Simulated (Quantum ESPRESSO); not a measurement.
## Run report: Ag, density-of-states run (part 4 of 4)

Ag (Fm-3m, 1 atom in the cell); Kohn-Sham DFT of a periodic cell, AM05, spin-orbit coupling, PseudoDojo 0.4 FR PBE standard (Quantum ESPRESSO 7.5); cutoff 1115.67 eV, 9×9×9 k-mesh, fermi-dirac of 0.05 eV, non-collinear spins. The structure derives from an entry of the Crystallography Open Database. The geometry was changed: volume scaled by 1.04.

Geometry of the input (Å; fractional positions):
```
0.0000  2.0696  2.0696
2.0696  0.0000  2.0696
2.0696  2.0696  0.0000
Ag 0.0000  0.0000  0.0000
```

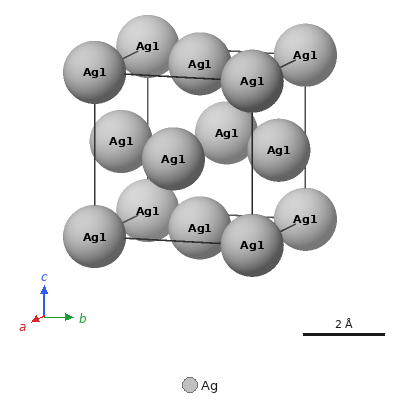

Figure 1. The structure (spheres-only view of the cell 4 times as large as that of the calculation, set on its symmetry axes, seen slightly off an axis; atoms are numbered from 1 in the order of the input). An atom can appear more than once, as a periodic image.

Log, continued
```
   -75.3042 -75.3042 -42.3495 -42.3495 -37.2825 -37.2825 -37.2357 -37.2357
    10.8310  10.8310  11.1093  11.1093  12.0680  12.0680  12.9302  12.9302
    13.5281  13.5281  17.8018  17.8018  23.1481  23.1481  26.5529  26.5529
    27.2436  27.2436  34.9508  34.9508  38.7494  38.7494  41.5691  41.5691
    45.6770  45.6770  47.9875  47.9875  49.8714  49.8714

          k =-0.1571-0.6285-0.4714 (  1508 PWs)   bands (ev):

   -75.3042 -75.3042 -42.3495 -42.3495 -37.2825 -37.2825 -37.2357 -37.2357
    10.8310  10.8310  11.1093  11.1093  12.0680  12.0680  12.9302  12.9302
    13.5281  13.5281  17.8018  17.8018  23.1481  23.1481  26.5529  26.5529
    27.2436  27.2436  34.9508  34.9508  38.7494  38.7494  41.5691  41.5691
    45.6770  45.6770  47.9875  47.9875  49.8714  49.8714

          k = 0.0786 0.5500-0.3928 (  1502 PWs)   bands (ev):

   -75.3036 -75.3036 -42.3514 -42.3514 -37.2842 -37.2842 -37.2395 -37.2395
    10.9964  10.9964  11.2992  11.2992  11.8820  11.8820  12.7284  12.7284
    13.4802  13.4802  19.7563  19.7563  20.9948  20.9948  25.3011  25.3011
    28.0744  28.0744  35.1221  35.1221  39.7900  39.7900  43.3742  43.3742
    44.9980  44.9980  45.2818  45.2818  49.7244  49.7244

          k =-0.0786 0.5500 0.3928 (  1502 PWs)   bands (ev):

   -75.3036 -75.3036 -42.3514 -42.3514 -37.2842 -37.2842 -37.2395 -37.2395
    10.9964  10.9964  11.2992  11.2992  11.8820  11.8820  12.7284  12.7284
    13.4802  13.4802  19.7563  19.7563  20.9948  20.9948  25.3011  25.3011
    28.0744  28.0744  35.1221  35.1221  39.7900  39.7900  43.3742  43.3742
    44.9980  44.9980  45.2818  45.2818  49.7244  49.7244

          k =-0.0786-0.5500-0.3928 (  1502 PWs)   bands (ev):

   -75.3036 -75.3036 -42.3514 -42.3514 -37.2842 -37.2842 -37.2395 -37.2395
    10.9964  10.9964  11.2992  11.2992  11.8820  11.8820  12.7284  12.7284
    13.4802  13.4802  19.7563  19.7563  20.9948  20.9948  25.3011  25.3011
    28.0744  28.0744  35.1221  35.1221  39.7900  39.7900  43.3742  43.3742
    44.9980  44.9980  45.2818  45.2818  49.7244  49.7244

          k =-0.0000 0.4714 0.3143 (  1503 PWs)   bands (ev):

   -75.3052 -75.3052 -42.3461 -42.3461 -37.2780 -37.2780 -37.2305 -37.2305
    11.2689  11.2689  11.3187  11.3187  11.6173  11.6173  12.7692  12.7692
    13.1694  13.1694  17.1410  17.1410  24.4123  24.4123  24.8214  24.8214
    29.6094  29.6094  35.8751  35.8751  38.2980  38.2980  42.6413  42.6413
    43.8259  43.8260  47.1549  47.1549  49.4270  49.4270

          k = 0.0786 0.7071-0.5500 (  1515 PWs)   bands (ev):

   -75.3030 -75.3030 -42.3536 -42.3536 -37.2895 -37.2894 -37.2403 -37.2403
    10.5250  10.5250  10.6245  10.6245  12.8215  12.8215  13.3075  13.3075
    13.7121  13.7121  18.2837  18.2837  23.9570  23.9570  25.6013  25.6013
    25.9409  25.9409  34.6219  34.6219  35.5231  35.5231  43.7065  43.7065
    48.3460  48.3460  49.7098  49.7098  50.2021  50.2021

          k =-0.0000 0.6285 0.4714 (  1504 PWs)   bands (ev):

   -75.3026 -75.3026 -42.3548 -42.3548 -37.2868 -37.2868 -37.2466 -37.2466
    10.7061  10.7061  10.9646  10.9646  12.3326  12.3326  13.0186  13.0186
    13.6805  13.6805  20.4922  20.4922  22.4471  22.4471  23.3301  23.3301
    26.5721  26.5721  34.9750  34.9750  38.9931  38.9931  41.9385  41.9385
    46.9501  46.9501  47.4040  47.4040  51.4611  51.4611

          k = 0.0786 0.7071-0.3928 (  1501 PWs)   bands (ev):

   -75.3028 -75.3028 -42.3541 -42.3541 -37.2829 -37.2829 -37.2488 -37.2488
    10.9506  10.9506  11.2729  11.2729  11.7588  11.7588  12.8783  12.8783
    13.6713  13.6713  20.2949  20.2949  23.0583  23.0583  23.8375  23.8375
    25.2430  25.2430  37.8990  37.8990  38.3530  38.3530  41.1180  41.1180
    44.8103  44.8103  48.4635  48.4635  49.8545  49.8545

     the Fermi energy is    16.7232 ev

!    total energy              =    -309.45662944 Ry
     estimated scf accuracy    <          5.2E-12 Ry
     smearing contrib. (-TS)   =      -0.00006278 Ry
     internal energy E=F+TS    =    -309.45656666 Ry

     The total energy is F=E-TS. E is the sum of the following terms:
     one-electron contribution =    -124.47828017 Ry
     hartree contribution      =      72.34554620 Ry
     xc contribution           =     -45.72580485 Ry
     ewald contribution        =    -211.59802784 Ry

     total magnetization       =    -0.00    -0.00    -0.00 Bohr mag/cell
     absolute magnetization    =     0.00 Bohr mag/cell

     convergence has been achieved in  11 iterations

     Forces acting on atoms (cartesian axes, Ry/au):

     atom    1 type  1   force =     0.00000000    0.00000000    0.00000000

     Total force =     0.000000     Total SCF correction =     0.000000

     Computing stress (Cartesian axis) and pressure

          total   stress  (Ry/bohr**3)                   (kbar)     P=      -62.06
  -0.00042191  -0.00000000  -0.00000000          -62.06       -0.00       -0.00
  -0.00000000  -0.00042191  -0.00000000           -0.00      -62.06       -0.00
  -0.00000000  -0.00000000  -0.00042191           -0.00       -0.00      -62.06

=------------------------------------------------------------------------------=
   JOB DONE.
=------------------------------------------------------------------------------=
```

File pp_density.out
```
This program is part of the open-source Quantum ESPRESSO suite
     for quantum simulation of materials; please cite
         "P. Giannozzi et al., J. Phys.:Condens. Matter 21 395502 (2009);
         "P. Giannozzi et al., J. Phys.:Condens. Matter 29 465901 (2017);
         "P. Giannozzi et al., J. Chem. Phys. 152 154105 (2020);
          URL
     in publications or presentations arising from this work. More details at

     ./tmp/pwscf.save/

     WARNING: libxc functional with ID  120 depends
      on external parameters: check the user_guide of
      QE if you need to modify them or to check their
      default values.

     WARNING: libxc functional with ID  135 depends
      on external parameters: check the user_guide of
      QE if you need to modify them or to check their
      default values.

     IMPORTANT: XC functional enforced from input :
     Exchange-correlation= XC-000I-000I-120L-135L-000I-000I
                           (   0   0 120 135   0   0   0)
     Any further DFT definition will be discarded
     Please, verify this is what you really want

     G-vector sticks info
     --------------------
     sticks:   dense  smooth     PW     G-vecs:    dense   smooth      PW
     Sum         685     685    211                12039    12039    2085

     Using Slab Decomposition

     Calling punch_plot, plot_num =   0
     Writing data to file  density.dat
     Reading data from file  density.dat

     Writing data to be plotted to file density.cube
     Plot Type: 3D                     Output format: Gaussian cube

=------------------------------------------------------------------------------=
   JOB DONE.
=------------------------------------------------------------------------------=
```

File pp_potential.out
```
This program is part of the open-source Quantum ESPRESSO suite
     for quantum simulation of materials; please cite
         "P. Giannozzi et al., J. Phys.:Condens. Matter 21 395502 (2009);
         "P. Giannozzi et al., J. Phys.:Condens. Matter 29 465901 (2017);
         "P. Giannozzi et al., J. Chem. Phys. 152 154105 (2020);
          URL
     in publications or presentations arising from this work. More details at

     ./tmp/pwscf.save/

     WARNING: libxc functional with ID  120 depends
      on external parameters: check the user_guide of
      QE if you need to modify them or to check their
      default values.

     WARNING: libxc functional with ID  135 depends
      on external parameters: check the user_guide of
      QE if you need to modify them or to check their
      default values.

     IMPORTANT: XC functional enforced from input :
     Exchange-correlation= XC-000I-000I-120L-135L-000I-000I
                           (   0   0 120 135   0   0   0)
     Any further DFT definition will be discarded
     Please, verify this is what you really want

     G-vector sticks info
     --------------------
     sticks:   dense  smooth     PW     G-vecs:    dense   smooth      PW
     Sum         685     685    211                12039    12039    2085

     Using Slab Decomposition

     Calling punch_plot, plot_num =  11
     Writing data to file  potential.dat
     Reading data from file  potential.dat

     Writing data to be plotted to file potential.cube
     Plot Type: 3D                     Output format: Gaussian cube

=------------------------------------------------------------------------------=
   JOB DONE.
=------------------------------------------------------------------------------=
```

File nscf.out
```
This program is part of the open-source Quantum ESPRESSO suite
     for quantum simulation of materials; please cite
         "P. Giannozzi et al., J. Phys.:Condens. Matter 21 395502 (2009);
         "P. Giannozzi et al., J. Phys.:Condens. Matter 29 465901 (2017);
         "P. Giannozzi et al., J. Chem. Phys. 152 154105 (2020);
          URL
     in publications or presentations arising from this work. More details at

     IMPORTANT: XC functional enforced from input :
     Exchange-correlation= XC-000I-000I-120L-135L-000I-000I
                           (   0   0 120 135   0   0   0)
     Any further DFT definition will be discarded
     Please, verify this is what you really want

     Atomic positions and unit cell read from directory:
     ./tmp/pwscf.save/

     Fixed quantization axis for GGA:     0.577382    0.577382    0.577288
     Message from routine setup:
     using ibrav=0 with symmetry is DISCOURAGED, use correct ibrav instead
     [opt_tetra]  Optimized tetrahedron method is used.

     G-vector sticks info
     --------------------
     sticks:   dense  smooth     PW     G-vecs:    dense   smooth      PW
     Sum         685     685    211                12039    12039    2085

     Using Slab Decomposition

     bravais-lattice index     =            0
     lattice parameter (alat)  =       5.5310  a.u.
     unit-cell volume          =     119.6480 (a.u.)^3
     number of atoms/cell      =            1
     number of atomic types    =            1
     number of electrons       =        19.00
     number of Kohn-Sham states=           38
     kinetic-energy cutoff     =      82.0000  Ry
     charge density cutoff     =     328.0000  Ry
     Exchange-correlation= XC-000I-000I-120L-135L-000I-000I
                           (   0   0 120 135   0   0   0)
     Noncollinear calculation with spin-orbit

     celldm(1)=   5.531041  celldm(2)=   0.000000  celldm(3)=   0.000000
     celldm(4)=   0.000000  celldm(5)=   0.000000  celldm(6)=   0.000000

     crystal axes: (cart. coord. in units of alat)
               a(1) = (   0.000000   0.707107   0.707107 )
               a(2) = (   0.707107   0.000000   0.707107 )
               a(3) = (   0.707107   0.707107   0.000000 )

     reciprocal axes: (cart. coord. in units 2 pi/alat)
               b(1) = ( -0.707107  0.707107  0.707107 )
               b(2) = (  0.707107 -0.707107  0.707107 )
               b(3) = (  0.707107  0.707107 -0.707107 )

     PseudoPot. # 1 for Ag read from file:
     Ag.upf
     Pseudo is Norm-conserving + core correction, Zval = 19.0
     Generated using ONCVPSP code by D. R. Hamann
     Using radial grid of 1538 points, 10 beta functions with:
                l(1) =   0
                l(2) =   0
                l(3) =   1
                l(4) =   1
                l(5) =   1
                l(6) =   1
                l(7) =   2
                l(8) =   2
                l(9) =   2
               l(10) =   2

     atomic species   valence    mass     pseudopotential
     Ag               19.00   107.86820     Ag( 1.00)

     12 Sym. Ops., with inversion, found

   Cartesian axes

     site n.     atom                  positions (alat units)
         1        Ag     tau(   1) = (   0.0000000   0.0000000   0.0000000  )

     number of k points=   288 (tetrahedron method)

     Number of k-points >= 100: set verbosity='high' to print them.

     Dense  grid:    12039 G-vectors     FFT dimensions: (  32,  32,  32)

     WARNING: libxc functional with ID  120 depends
      on external parameters: check the user_guide of
      QE if you need to modify them or to check their
      default values.

     WARNING: libxc functional with ID  135 depends
      on external parameters: check the user_guide of
      QE if you need to modify them or to check their
      default values.
     Generating pointlists ...
     new r_m :   0.4125 (alat units)  2.2816 (a.u.) for type    1

     The potential is recalculated from file :
     ./tmp/pwscf.save/charge-density

     Starting wfcs are   20 randomized atomic wfcs +   18 random wfcs

     Band Structure Calculation
     Davidson diagonalization with overlap

     ethr =  5.26E-11,  avg # of iterations = 23.6

     End of band structure calculation

     Number of k-points >= 100: set verbosity='high' to print the bands.

     the Fermi energy is    16.4465 ev
     (compare with:    16.7232 eV, computed in scf)

=------------------------------------------------------------------------------=
   JOB DONE.
=------------------------------------------------------------------------------=
```

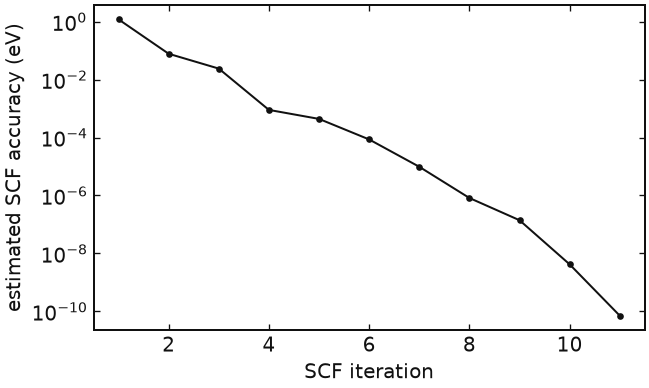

Figure 2. Convergence of the self-consistent field: estimated SCF accuracy against the iteration. The field takes 11 iterations in all.

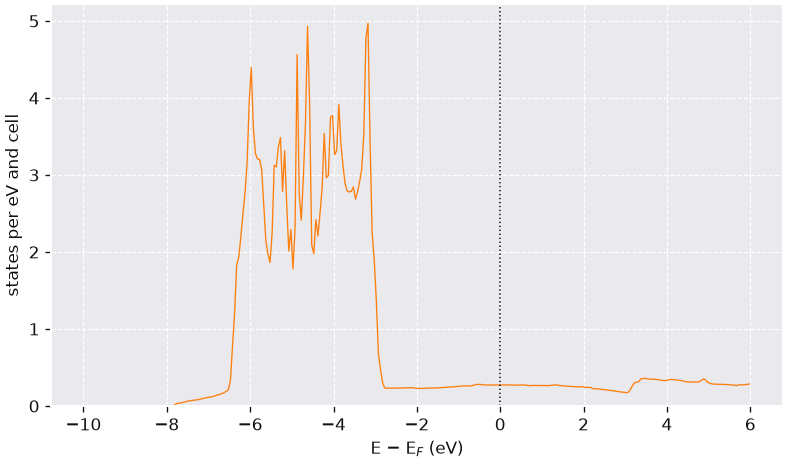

Figure 3. Density of states from the levels on the mesh of the run, whose fine structure reflects that mesh, with energies from the Fermi level of the run. At the top of the window the curve may fall because the computed bands end.

Key numbers

| quantity | value |
| --- | --- |
| outcome | converged |
| space group (tolerance 0.01 Å) | Fm-3m (225) |
| electrons treated | 19 |
| free energy | −4210.3719 eV |
| Fermi energy | 16.723 eV |
| gap on the k-point mesh | none (metallic) |
| net moment of the cell | 0.00 μB |
| integrated absolute moment | 0.00 μB |
| pressure | −6.21 GPa |
| largest force (length of the vector) | under 0.001 eV/Å |
| wall time | 5.1 min |
| peak memory | 0.53 GiB |

Further notes kept with the run: potentials made for another functional. Points of doubt noted for this run: potentials made for another functional. The cell is under a tension of 6.2 GPa at this level, so it is not at its volume of zero pressure.

Hardware: one thread of AMD EPYC 7B13 (Zen 3). The host was shared with other jobs.
